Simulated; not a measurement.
# W2C: a trial structure relaxed, part 2 of 3

Aim: relax a trial structure of W2C and see where it ends.

DFT PBE, scalar-relativistic, plane waves, PAW.

### 3 Final relaxation

File input.yaml:

```yaml
crystal:
  lattice:
    - [3.07004564, 0.0, 0.0]
    - [-1.53502282, 2.65873752, 0.0]
    - [0.0, 0.0, 4.67842817]
  atoms:
    - { symbol: W, position: [0.33333333, 0.66666667, 0.74633098] }
    - { symbol: W, position: [0.66666667, 0.33333333, 0.25366902] }
    - { symbol: C, position: [0.0, 0.0, 0.0] }
basis:
  ecutwfc: 420
kpoints:
  mp_grid: { grid: [18, 18, 10] }
hamiltonian:
  xc: pbe
scf:
  occupations: { method: gaussian, width: 0.1 }
output:
  forces: true
  stress: true
  eigenvalues: true
  write_density: true
  write_potential: true
  elf: true
  volumetric_format: npy
relax:
  adjacent_minimum: "off"
  f_tol: 0.01
  max_steps: 80
  cell: { stress_tol: 0.05 }
```

On the command line:

```
> dft run input.yaml --threads 1 --pin off --max-ram 2560MiB --backend cpu --events-out ev --progress --plain --runs-dir out
```

Output:

```text
Warning: RAYON_NUM_THREADS=1 ignored (pool sized by the plan → 1); use --threads N
Engine: dft, x86_64-unknown-linux-gnu
Pseudopotentials: kind: paw
Pseudopotential: W, paw, valence charge 14, recommended cutoff 420 eV (normal), W.paw
Pseudopotential: C, paw, valence charge 4, recommended cutoff 420 eV (normal), C.paw
Functional definition: PBE
  parameter kappa = 0.804
  parameter beta = 0.06672455060314922
  exchange = pbe_x(kappa = kappa, mu = beta*pi^2/3)
  correlation = pbe_c(beta = beta)
Crystal: 3 atoms, lattice volume = 38.187 Å³
Basis set: ecut = 420 eV, 735 PW (Γ), exchange–correlation on 48×48×64 points (8 copies of the dense FFT grid, shifted against one another)
Bands: 20, of which v1, the nominal top of the filled ones, is band 16 counted from 1 (15 counted from 0)
Symmetry: 12 space group operations
Space group: P-3m1 (ITA 164), of the structure as read, at distance tolerance 3.4e-5 Å
k-points: 330 of 3240
Non-local potential: W, projectors of the file, l = 0: 3, l = 1: 2, l = 2: 2, l = 3: 1
Non-local potential: C, projectors of the file, l = 0: 2, l = 1: 2, l = 2: 1
PAW form: soft (Blöchl's): semilocal exchange-correlation on the pseudo side does not see the compensation charge
PAW one-centre angular grid: W, 590 points (default); XC on 64 Gauss nodes
PAW one-centre angular grid: C, 110 points (default); XC on 64 Gauss nodes
Initial density: superposition of atomic densities (neutral atoms: chi_scale 0, normalization atom), corrected by the library's trained network
Initial wavefunctions: pseudopotential atomic-orbital guess
Functional: x = pbe(κ = 0.804, μ = 0.2195149727645171), c = pbe(β = 0.06672455060314922)
SCF iter   1: F=—  HF=-21020.469094 eV  |F-HF|=—  |Δ(HF+E_count)|=         —  Δρ=5.47e-3  dr2=6.29e-3  ethr=1.77e-3  ⟨swp⟩=5.2  Hψ=30542  notcnv=0
preconditioner: auto → none  [metal: Δε(μ)=0.003 eV  Ē_g=7.204 eV  σ=0.100 eV  W_gap=0.01  n_scr=8 (ndim 8)  ℏωp=24.0 eV  f_vac=0.000  D(μ)=1.44/eV (n_scr^D=8)  sad-step TF]
SCF iter   2: F=—  HF=-21020.469336 eV  |F-HF|=—  |Δ(HF+E_count)|=   2.42e-4  Δρ=3.11e-3  dr2=2.11e-3  ethr=1.97e-5  ⟨swp⟩=1.0  Hψ=9260  notcnv=0
SCF iter   3: F=—  HF=-21020.469710 eV  |F-HF|=—  |Δ(HF+E_count)|=   3.74e-4  Δρ=6.91e-4  dr2=5.66e-4  ethr=6.59e-6  ⟨swp⟩=2.0  Hψ=9263  notcnv=0
SCF iter   4: F=—  HF=-21020.469584 eV  |F-HF|=—  |Δ(HF+E_count)|=   1.26e-4  Δρ=1.94e-4  dr2=1.36e-5  ethr=1.77e-6  ⟨swp⟩=2.0  Hψ=9226  notcnv=0
SCF iter   5: F=—  HF=-21020.469573 eV  |F-HF|=—  |Δ(HF+E_count)|=   1.09e-5  Δρ=5.08e-5  dr2=2.70e-7  ethr=4.24e-8  ⟨swp⟩=2.0  Hψ=9035  notcnv=0
SCF iter   6: F=-21020.469573 eV  HF=-21020.469573 eV  |F-HF|=2.11e-9  |Δ(HF+E_count)|=   4.23e-7  Δρ=5.22e-6  dr2=4.38e-9  ethr=3.13e-10  ⟨swp⟩=10.3  Hψ=45103  notcnv=0
SCF 1 converged in 6 iterations: F = -21020.469573 eV  dr2 = 4.38e-9
relax step   1: F+E_penalty+E_count = -21020.46957349 eV  Δ(F+E_penalty+E_count) = +0.000e0 eV  max|allowed force component| = 7.509e-2 eV/Å  Δτ_max = 0.0000 Å  P = -1.932 GPa  Ω = 38.187 Å³  (6 SCF iters, dr2 threshold 1.00e-7 eV, accepted)
Crystal: 3 atoms, lattice volume = 37.661 Å³
Initial density: handed on by an earlier stage of this run
Initial wavefunctions: those handed on with the density
iter 1 solved again at ethr=3.20e-6 eV; its pass at ethr=3.10e-3 eV (dr2=1.02e-3 eV) is discarded
SCF iter   1: F=—  HF=-21020.469192 eV  |F-HF|=—  |Δ(HF+E_count)|=         —  Δρ=1.67e-3  dr2=1.09e-3  ethr=3.20e-6  ⟨swp⟩=1.1  Hψ=38707  notcnv=0
preconditioner: auto → none  [metal: Δε(μ)=0.009 eV  Ē_g=7.299 eV  σ=0.100 eV  W_gap=0.05  n_scr=8 (ndim 8)  ℏωp=24.2 eV  f_vac=0.000  D(μ)=1.43/eV (n_scr^D=8)]
SCF iter   2: F=—  HF=-21020.468900 eV  |F-HF|=—  |Δ(HF+E_count)|=   2.93e-4  Δρ=4.22e-4  dr2=4.78e-5  ethr=3.20e-6  ⟨swp⟩=2.0  Hψ=9079  notcnv=0
SCF iter   3: F=—  HF=-21020.468888 eV  |F-HF|=—  |Δ(HF+E_count)|=   1.22e-5  Δρ=1.48e-4  dr2=9.17e-6  ethr=1.49e-7  ⟨swp⟩=2.0  Hψ=9498  notcnv=0
SCF iter   4: F=—  HF=-21020.468887 eV  |F-HF|=—  |Δ(HF+E_count)|=   9.00e-7  Δρ=7.51e-5  dr2=1.18e-6  ethr=2.87e-8  ⟨swp⟩=2.0  Hψ=9467  notcnv=0
iter 5 did not close the SCF: its close was put off for the readings that it lacked (scf_convergence_deferred on its scf_iter line)
SCF iter   5: F=-21020.468887 eV  HF=-21020.468887 eV  |F-HF|=6.09e-9  |Δ(HF+E_count)|=   1.63e-7  Δρ=1.99e-5  dr2=5.78e-8  ethr=3.69e-9  ⟨swp⟩=2.3  Hψ=9042  notcnv=0
SCF iter   6: F=-21020.468887 eV  HF=-21020.468887 eV  |F-HF|=3.38e-10  |Δ(HF+E_count)|=   2.04e-8  Δρ=2.67e-6  dr2=7.09e-10  ethr=1.81e-10  ⟨swp⟩=6.1  Hψ=39767  notcnv=0
SCF 2 converged in 6 iterations: F = -21020.468887 eV  dr2 = 7.09e-10
relax step   2: F+E_penalty+E_count = -21020.46888682 eV  Δ(F+E_penalty+E_count) = +6.867e-4 eV  max|allowed force component| = 1.225e-1 eV/Å  Δτ_max = 0.0058 Å  P = +2.301 GPa  Ω = 37.661 Å³  energy of the carried Pulay correction = +6.786e-4 eV  (6 SCF iters, dr2 threshold 3.00e-7 eV, rejected (line search))
Crystal: 3 atoms, lattice volume = 37.982 Å³
iter 1 solved again at ethr=1.15e-6 eV; its pass at ethr=3.10e-3 eV (dr2=3.69e-4 eV) is discarded
SCF iter   1: F=—  HF=-21020.471437 eV  |F-HF|=—  |Δ(HF+E_count)|=         —  Δρ=9.00e-4  dr2=3.34e-4  ethr=1.15e-6  ⟨swp⟩=2.0  Hψ=38589  notcnv=0
preconditioner: auto → none  [metal: Δε(μ)=0.017 eV  Ē_g=7.248 eV  σ=0.100 eV  W_gap=0.09  n_scr=8 (ndim 8)  ℏωp=24.1 eV  f_vac=0.000  D(μ)=1.42/eV (n_scr^D=8)]
SCF iter   2: F=—  HF=-21020.471349 eV  |F-HF|=—  |Δ(HF+E_count)|=   8.80e-5  Δρ=3.32e-4  dr2=4.66e-5  ethr=1.04e-6  ⟨swp⟩=2.0  Hψ=9324  notcnv=0
SCF iter   3: F=—  HF=-21020.471331 eV  |F-HF|=—  |Δ(HF+E_count)|=   1.82e-5  Δρ=1.48e-4  dr2=8.66e-6  ethr=1.46e-7  ⟨swp⟩=2.0  Hψ=10134  notcnv=0
SCF iter   4: F=—  HF=-21020.471330 eV  |F-HF|=—  |Δ(HF+E_count)|=   8.29e-7  Δρ=6.03e-5  dr2=4.13e-7  ethr=2.71e-8  ⟨swp⟩=2.0  Hψ=8938  notcnv=0
SCF iter   5: F=—  HF=-21020.471331 eV  |F-HF|=—  |Δ(HF+E_count)|=   7.27e-7  Δρ=7.76e-6  dr2=6.90e-9  ethr=1.29e-9  ⟨swp⟩=1.9  Hψ=10848  notcnv=0
SCF iter   6: F=—  HF=-21020.471331 eV  |F-HF|=—  |Δ(HF+E_count)|=   2.24e-9  Δρ=6.45e-7  dr2=4.74e-11  ethr=2.16e-11  ⟨swp⟩=2.1  Hψ=8763  notcnv=0
SCF iter   7: F=-21020.471331 eV  HF=-21020.471331 eV  |F-HF|=1.09e-11  |Δ(HF+E_count)|=    0.00e0  Δρ=8.97e-8  dr2=1.08e-12  ethr=1.00e-12  ⟨swp⟩=6.2  Hψ=29750  notcnv=0
SCF 3 converged in 7 iterations: F = -21020.471331 eV  dr2 = 1.08e-12
relax step   3: F+E_penalty+E_count = -21020.47133092 eV  Δ(F+E_penalty+E_count) = -1.757e-3 eV  max|allowed force component| = 2.229e-2 eV/Å  Δτ_max = 0.0004 Å  P = -0.199 GPa  Ω = 37.982 Å³  energy of the carried Pulay correction = +2.640e-4 eV  (7 SCF iters, accepted)
Crystal: 3 atoms, lattice volume = 37.964 Å³
iter 1 solved again at ethr=5.10e-8 eV; its pass at ethr=3.10e-3 eV (dr2=1.63e-5 eV) is discarded
SCF iter   1: F=—  HF=-21020.471390 eV  |F-HF|=—  |Δ(HF+E_count)|=         —  Δρ=1.33e-4  dr2=1.36e-5  ethr=5.10e-8  ⟨swp⟩=2.1  Hψ=37971  notcnv=0
preconditioner: auto → none  [metal: Δε(μ)=0.017 eV  Ē_g=7.255 eV  σ=0.100 eV  W_gap=0.10  n_scr=8 (ndim 8)  ℏωp=24.1 eV  f_vac=0.000  D(μ)=1.43/eV (n_scr^D=8)]
SCF iter   2: F=—  HF=-21020.471376 eV  |F-HF|=—  |Δ(HF+E_count)|=   1.40e-5  Δρ=3.35e-5  dr2=1.26e-6  ethr=4.26e-8  ⟨swp⟩=2.0  Hψ=9269  notcnv=0
iter 3 did not close the SCF: its close was put off for the readings that it lacked (scf_convergence_deferred on its scf_iter line)
SCF iter   3: F=-21020.471375 eV  HF=-21020.471376 eV  |F-HF|=4.64e-8  |Δ(HF+E_count)|=   3.22e-7  Δρ=1.31e-5  dr2=7.40e-8  ethr=3.93e-9  ⟨swp⟩=2.0  Hψ=9911  notcnv=0
iter 4 did not close the SCF: its close was put off for the readings that it lacked (scf_convergence_deferred on its scf_iter line)
SCF iter   4: F=-21020.471376 eV  HF=-21020.471376 eV  |F-HF|=6.73e-10  |Δ(HF+E_count)|=   6.84e-9  Δρ=5.22e-6  dr2=4.26e-9  ethr=2.31e-10  ⟨swp⟩=2.0  Hψ=9184  notcnv=0
iter 5 did not close the SCF: its close was put off for the readings that it lacked (scf_convergence_deferred on its scf_iter line)
SCF iter   5: F=-21020.471376 eV  HF=-21020.471376 eV  |F-HF|=6.18e-11  |Δ(HF+E_count)|=   1.81e-9  Δρ=8.88e-7  dr2=8.71e-11  ethr=1.33e-11  ⟨swp⟩=2.2  Hψ=9710  notcnv=0
SCF iter   6: F=-21020.471376 eV  HF=-21020.471376 eV  |F-HF|=0.00e0  |Δ(HF+E_count)|=  7.64e-11  Δρ=1.10e-7  dr2=1.55e-12  ethr=1.00e-12  ⟨swp⟩=4.9  Hψ=32042  notcnv=0
SCF 4 converged in 6 iterations: F = -21020.471376 eV  dr2 = 1.55e-12
relax step   4: F+E_penalty+E_count = -21020.47137551 eV  Δ(F+E_penalty+E_count) = -4.459e-5 eV  max|allowed force component| = 6.395e-3 eV/Å  Δτ_max = 0.0004 Å  P = -0.017 GPa  Ω = 37.964 Å³  energy of the carried Pulay correction = +2.867e-4 eV  (6 SCF iters, accepted)
Initial wavefunctions: pseudopotential atomic-orbital guess (no wavefunctions were taken with the density)
iter 1 solved again at ethr=2.96e-8 eV; its pass at ethr=3.10e-3 eV (dr2=9.48e-6 eV) is discarded
SCF iter   1: F=—  HF=-21020.471112 eV  |F-HF|=—  |Δ(HF+E_count)|=         —  Δρ=2.47e-5  dr2=3.76e-8  ethr=2.96e-8  ⟨swp⟩=3.7  Hψ=48303  notcnv=0
preconditioner: auto → none  [metal: Δε(μ)=0.017 eV  Ē_g=7.254 eV  σ=0.100 eV  W_gap=0.10  n_scr=8 (ndim 8)  ℏωp=24.1 eV  f_vac=0.000  D(μ)=1.43/eV (n_scr^D=8)]
SCF iter   2: F=—  HF=-21020.471100 eV  |F-HF|=—  |Δ(HF+E_count)|=   1.13e-5  Δρ=1.20e-5  dr2=7.02e-9  ethr=1.17e-10  ⟨swp⟩=2.3  Hψ=11517  notcnv=0
SCF iter   3: F=—  HF=-21020.471100 eV  |F-HF|=—  |Δ(HF+E_count)|=   1.07e-8  Δρ=2.11e-6  dr2=1.16e-9  ethr=2.19e-11  ⟨swp⟩=2.2  Hψ=10120  notcnv=0
SCF iter   4: F=—  HF=-21020.471100 eV  |F-HF|=—  |Δ(HF+E_count)|=  1.64e-10  Δρ=5.62e-7  dr2=1.90e-10  ethr=3.64e-12  ⟨swp⟩=2.0  Hψ=9593  notcnv=0
iter 5 did not close the SCF: its close was put off for the readings that it lacked (scf_convergence_deferred on its scf_iter line)
SCF iter   5: F=-21020.471100 eV  HF=-21020.471100 eV  |F-HF|=7.28e-12  |Δ(HF+E_count)|=  4.00e-11  Δρ=1.68e-7  dr2=3.65e-12  ethr=1.00e-12  ⟨swp⟩=2.0  Hψ=8522  notcnv=0
SCF iter   6: F=-21020.471100 eV  HF=-21020.471100 eV  |F-HF|=7.28e-12  |Δ(HF+E_count)|=  7.28e-12  Δρ=2.45e-8  dr2=7.64e-14  ethr=1.00e-12  ⟨swp⟩=4.6  Hψ=27451  notcnv=0
SCF 5 converged in 6 iterations: F = -21020.471100 eV  dr2 = 7.64e-14
relax step   5: F+E_penalty+E_count = -21020.47110032 eV  Δ(F+E_penalty+E_count) = +2.752e-4 eV  max|allowed force component| = 6.375e-3 eV/Å  Δτ_max = 0.0000 Å  P = -0.024 GPa  Ω = 37.964 Å³  stress off target by 5.31e-2 GPa  SCF on the basis re-selected at this cell (its energy is not comparable with the rows above)  (6 SCF iters)
basis re-selected at this cell: Δ(F+E_penalty+E_count) = +2.752e-4 eV, ΔP = -0.007 GPa vs the last step (what re-selecting the basis moved, of the pressure what is left beyond the Pulay correction that the steps carried, after the strain that the cell walked since its last selection, with what the two solves' SCF thresholds leave and, on support functions, any second-order correction that the steps lacked; it is no measure of the basis error at this ecutwfc). This SCF's stress stands 5.31e-2 GPa from its target on what of the cell is left free (relax.cell.stress_tol is 5.00e-2 GPa) and its largest allowed force component is 6.38e-3 eV/Å (relax.f_tol is 1.00e-2 eV/Å): not within both, so this SCF does not close the relaxation
Crystal: 3 atoms, lattice volume = 37.963 Å³
iter 1 solved again at ethr=8.69e-9 eV; its pass at ethr=3.10e-3 eV (dr2=2.78e-6 eV) is discarded
SCF iter   1: F=—  HF=-21020.471115 eV  |F-HF|=—  |Δ(HF+E_count)|=         —  Δρ=4.98e-5  dr2=2.55e-6  ethr=8.69e-9  ⟨swp⟩=2.0  Hψ=38047  notcnv=0
preconditioner: auto → none  [metal: Δε(μ)=0.022 eV  Ē_g=7.255 eV  σ=0.100 eV  W_gap=0.12  n_scr=8 (ndim 8)  ℏωp=24.1 eV  f_vac=0.000  D(μ)=1.43/eV (n_scr^D=8)]
SCF iter   2: F=—  HF=-21020.471103 eV  |F-HF|=—  |Δ(HF+E_count)|=   1.20e-5  Δρ=2.07e-5  dr2=4.31e-7  ethr=7.96e-9  ⟨swp⟩=2.0  Hψ=9417  notcnv=0
SCF iter   3: F=—  HF=-21020.471103 eV  |F-HF|=—  |Δ(HF+E_count)|=   1.08e-7  Δρ=7.90e-6  dr2=1.39e-8  ethr=1.35e-9  ⟨swp⟩=2.0  Hψ=9634  notcnv=0
iter 4 did not close the SCF: its close was put off for the readings that it lacked (scf_convergence_deferred on its scf_iter line)
SCF iter   4: F=-21020.471103 eV  HF=-21020.471103 eV  |F-HF|=1.82e-10  |Δ(HF+E_count)|=   1.35e-9  Δρ=2.34e-6  dr2=5.96e-10  ethr=4.34e-11  ⟨swp⟩=2.2  Hψ=9922  notcnv=0
iter 5 did not close the SCF: its close was put off for the readings that it lacked (scf_convergence_deferred on its scf_iter line)
SCF iter   5: F=-21020.471103 eV  HF=-21020.471103 eV  |F-HF|=1.82e-11  |Δ(HF+E_count)|=  2.26e-10  Δρ=4.38e-7  dr2=2.05e-11  ethr=1.86e-12  ⟨swp⟩=2.0  Hψ=10323  notcnv=0
SCF iter   6: F=-21020.471103 eV  HF=-21020.471103 eV  |F-HF|=7.28e-12  |Δ(HF+E_count)|=  1.46e-11  Δρ=3.98e-8  dr2=2.41e-13  ethr=1.00e-12  ⟨swp⟩=4.6  Hψ=28304  notcnv=0
SCF 6 converged in 6 iterations: F = -21020.471103 eV  dr2 = 2.41e-13
relax step   6: F+E_penalty+E_count = -21020.47110299 eV  Δ(F+E_penalty+E_count) = -2.664e-6 eV  max|allowed force component| = 3.002e-5 eV/Å  Δτ_max = 0.0002 Å  P = +0.001 GPa  Ω = 37.963 Å³  energy of the carried Pulay correction = +2.911e-7 eV  (6 SCF iters, accepted)
iter 1 solved again at ethr=3.09e-8 eV; its pass at ethr=3.10e-3 eV (dr2=9.90e-6 eV) is discarded
SCF iter   1: F=—  HF=-21020.471110 eV  |F-HF|=—  |Δ(HF+E_count)|=         —  Δρ=1.00e-6  dr2=9.31e-11  ethr=3.09e-8  ⟨swp⟩=3.8  Hψ=48185  notcnv=0
eigensolver tolerance schedule: the retry pair's looser diagonalisation over-reported the residual by 106351.85 of it (diagonalisation noise at an unbounded share of the residual, at the tolerance the schedule requests for it); recorded, not acted on — ethr = c·dr2/N_el stays at c = 1.0e-1
SCF iter   2: F=—  HF=-21020.471099 eV  |F-HF|=—  |Δ(HF+E_count)|=   1.17e-5  Δρ=6.35e-7  dr2=4.83e-11  ethr=1.00e-12  ⟨swp⟩=3.9  Hψ=17224  notcnv=0
iter 3 did not close the SCF: its close was put off for the readings that it lacked (scf_convergence_deferred on its scf_iter line)
SCF iter   3: F=-21020.471099 eV  HF=-21020.471099 eV  |F-HF|=2.18e-11  |Δ(HF+E_count)|=    0.00e0  Δρ=4.26e-7  dr2=1.34e-11  ethr=1.00e-12  ⟨swp⟩=1.0  Hψ=6600  notcnv=0
iter 4 did not close the SCF: its close was put off for the readings that it lacked (scf_convergence_deferred on its scf_iter line)
SCF iter   4: F=-21020.471099 eV  HF=-21020.471099 eV  |F-HF|=3.64e-12  |Δ(HF+E_count)|=  2.91e-11  Δρ=6.20e-8  dr2=2.78e-12  ethr=1.00e-12  ⟨swp⟩=1.0  Hψ=6600  notcnv=0
iter 5 did not close the SCF: its close was put off for the readings that it lacked (scf_convergence_deferred on its scf_iter line)
SCF iter   5: F=-21020.471099 eV  HF=-21020.471099 eV  |F-HF|=7.28e-12  |Δ(HF+E_count)|=  3.64e-12  Δρ=3.19e-8  dr2=8.45e-13  ethr=1.00e-12  ⟨swp⟩=1.0  Hψ=6600  notcnv=0
iter 6 did not close the SCF: its close was put off for the readings that it lacked (scf_convergence_deferred on its scf_iter line)
SCF iter   6: F=-21020.471099 eV  HF=-21020.471099 eV  |F-HF|=1.09e-11  |Δ(HF+E_count)|=  7.28e-12  Δρ=1.79e-8  dr2=7.64e-14  ethr=1.00e-12  ⟨swp⟩=1.0  Hψ=6600  notcnv=0
SCF iter   7: F=-21020.471099 eV  HF=-21020.471099 eV  |F-HF|=7.28e-12  |Δ(HF+E_count)|=    0.00e0  Δρ=1.02e-8  dr2=2.25e-14  ethr=1.00e-12  ⟨swp⟩=3.0  Hψ=21356  notcnv=0
SCF 7 converged in 7 iterations: F = -21020.471099 eV  dr2 = 2.25e-14
relax step   7: F+E_penalty+E_count = -21020.47109859 eV  Δ(F+E_penalty+E_count) = +4.395e-6 eV  max|allowed force component| = 3.265e-5 eV/Å  Δτ_max = 0.0000 Å  P = +0.001 GPa  Ω = 37.963 Å³  stress off target by 1.74e-3 GPa  SCF on the basis re-selected at this cell (its energy is not comparable with the rows above)  (7 SCF iters)
basis re-selected at this cell: Δ(F+E_penalty+E_count) = +4.395e-6 eV, ΔP = +0.000 GPa vs the last step (what re-selecting the basis moved, of the pressure what is left beyond the Pulay correction that the steps carried, after the strain that the cell walked since its last selection, with what the two solves' SCF thresholds leave and, on support functions, any second-order correction that the steps lacked; it is no measure of the basis error at this ecutwfc). This SCF's stress stands 1.74e-3 GPa from its target on what of the cell is left free (relax.cell.stress_tol is 5.00e-2 GPa) and its largest allowed force component is 3.26e-5 eV/Å (relax.f_tol is 1.00e-2 eV/Å): within both
SCF converged after 7 iterations
Free energy (F): -21020.471099 eV
Harris-Foulkes:  -21020.471099 eV  (|F-HF|=7.28e-12)
Internal energy: -21020.463956 eV  (E = F + TS)
E sigma→0 (E₀):  -21020.467527 eV
Entropy (-TS):   -0.007142 eV (-2.381 meV/atom)
Fermi energy:    21.480706 eV
--- Per-component energies (eV) ---
  E_band       = -167.280803
  E_kinetic    = 991.775521
  E_local      = -1354.767999  (includes V_loc(G=0)·N_el)
  E_nonlocal   = 26.797222
  E_hartree    = 481.978957
  E_xc         = -582.996101
  E_vxc        = -538.575125  (∫ρ·V_xc dr)
  E_paw        = -17223.910157  (= ΣΔE_a)
  E_vpaw       = -256.468215  (= ΣTr[D̂ρ^β])
  E_aug_tail   = -0.000125  (compensation charges beyond the density's cutoff)
  E_ewald      = -3359.341274
  E_smearing   = -0.007142  (= −TS)
  E_closure    = 0.000000  (closes the sum)
  Σ components = -21020.471099   (vs F -21020.471099, Δ=0.00e0)
--- Forces (eV/Å), atoms counted from 1 ---
  atom   1  W      0.00000000     0.00000000    -0.00003265
  atom   2  W     -0.00000000    -0.00000000     0.00003265
  atom   3  C      0.00000000     0.00000000     0.00000000
  max |Σ_I F_I| component: 1.85e-17 eV/Å
--- Stress (GPa, compression-positive) ---
        0.001744      -0.000000      -0.000000
       -0.000000       0.001744      -0.000000
       -0.000000      -0.000000      -0.000293
  P = ⅓ Tr σ = 0.0011 GPa (0.011 kbar)
--- Band table (eV; the first three rows and the last of 330) ---
  k-point 0: bands = ["-53.2651", "-53.1879", "-17.9772", "-17.3669", "-17.3669", "-17.2318", "-17.2318", "-17.0757", "6.8404", "13.0294", "16.0384", "16.0384", "17.4834", "19.9698", "20.1138", "20.1138", "20.4193", "20.4193", "22.0354", "22.0354"]
  k-point 1: bands = ["-53.2633", "-53.1898", "-17.9565", "-17.3636", "-17.3636", "-17.2351", "-17.2351", "-17.0992", "6.8890", "12.9664", "16.0027", "16.0027", "17.5100", "19.8470", "19.9979", "19.9979", "20.5306", "20.5306", "22.2257", "22.2257"]
  k-point 2: bands = ["-53.2578", "-53.1953", "-17.8961", "-17.3543", "-17.3543", "-17.2446", "-17.2446", "-17.1668", "7.0214", "12.7931", "15.9155", "15.9155", "17.6006", "19.5578", "19.7128", "19.7128", "20.9158", "20.9158", "22.6315", "22.6315"]
  k-point 329: bands = ["-53.1938", "-53.1938", "-17.8243", "-17.8243", "-17.6686", "-17.6450", "-17.2422", "-17.2422", "8.8838", "14.0660", "14.0660", "15.7372", "18.3813", "18.7160", "18.7160", "21.0292", "22.0057", "22.0057", "24.8716", "24.8716"]
--- Relaxed structure (5 steps of the walk, 4 accepted, 2 SCFs on fresh bases) ---
  F+E_penalty+E_count = -21020.47109859 eV   max|allowed force component| = 3.265e-5 eV/Å   (the final SCF, on the basis selected at the relaxed cell)
  cell:  # Å, volume = 37.9635 Å³
    - [3.061105355836262, -9.318618218088068e-34, -1.1653590912307984e-18]
    - [-1.530552677918131, 2.650995001814807, 2.9133977280770576e-19]
    - [-1.775885258654116e-18, -5.126539160669069e-19, 4.6781995036173765]
  atoms:
    - { symbol: W, position: [0.3333333333333333, 0.6666666666666666, 0.7463804072263627] }
    - { symbol: W, position: [0.6666666666666665, 0.3333333333333333, 0.2536195927736375] }
    - { symbol: C, position: [4.6122469380155225e-35, 7.294080160673424e-36, 4.636507688359277e-69] }
```

Wall time 49 s (1 thread of Intel Xeon 6975P-C (Granite Rapids), shared host); peak memory 0.56 GiB.

The steps of the relaxation:

| step | E - E(step 1) (eV/cell) | largest force component (eV/Å) | pressure (GPa) | volume (Å³) |
| --- | --- | --- | --- | --- |
| 1 | 0.0000 | 0.0751 | -1.93 | 38.19 |
| 2 | 0.0007 | 0.1225 | 2.30 | 37.66 |
| 3 | -0.0018 | 0.0223 | -0.20 | 37.98 |
| 4 | -0.0018 | 0.0064 | -0.02 | 37.96 |
| 5 | -0.0015 | 0.0064 | -0.02 | 37.96 |
| 6 | -0.0015 | 0.0000 | 0.00 | 37.96 |
| 7 | -0.0015 | 0.0000 | 0.00 | 37.96 |

Step 1 is the start. Steps 5, 7 each repeat the geometry before them on a plane-wave basis chosen anew, so the energy can jump there without any move. Step 2 was tried and not accepted.

|  | before | after | change |
| --- | --- | --- | --- |
| a (Å) | 3.070 | 3.061 | -0.3 % |
| b (Å) | 3.070 | 3.061 | -0.3 % |
| c (Å) | 4.678 | 4.678 | 0.0 % |
| volume (Å³/atom) | 12.73 | 12.65 | -0.6 % |
| shortest distance (Å) | 2.133 | 2.129 | -0.2 % |
| space group (0.01 Å) | P-3m1 | P-3m1 | same |

The run keeps the 12 symmetry operations of the start, so it could not have lowered the symmetry.

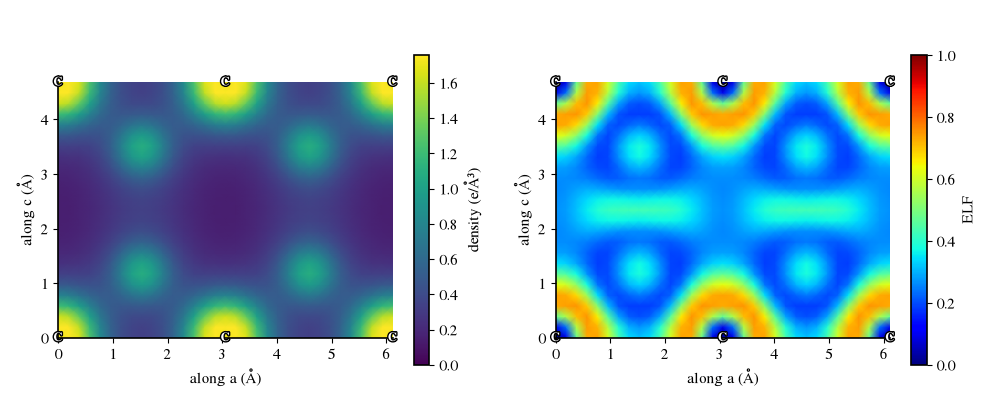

Density (left) and ELF (right) in a lattice plane of the grid's cell (edges 3.06 and 4.68 Å, at 0.000 of the third edge), which holds C. Only atoms in the plane are labelled. Both are smooth fields of the valence electrons: close to the nuclei they are not physical.

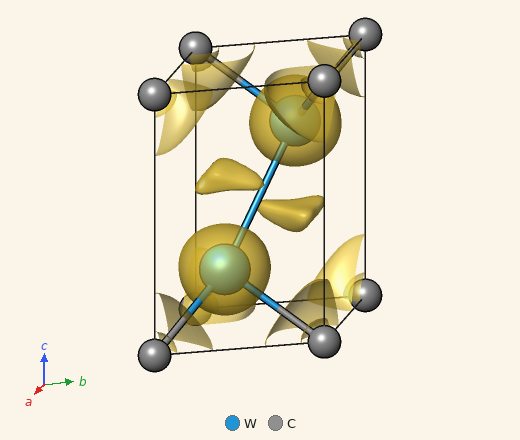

Surface of ELF = 0.52, drawn in one cell.

The highest ELF values outside the cores: 0.75 in the shell around C, 0.7 Å from C; 0.58 between the atoms, 1.7 Å from W.

(Continued in part 3 of 3.)
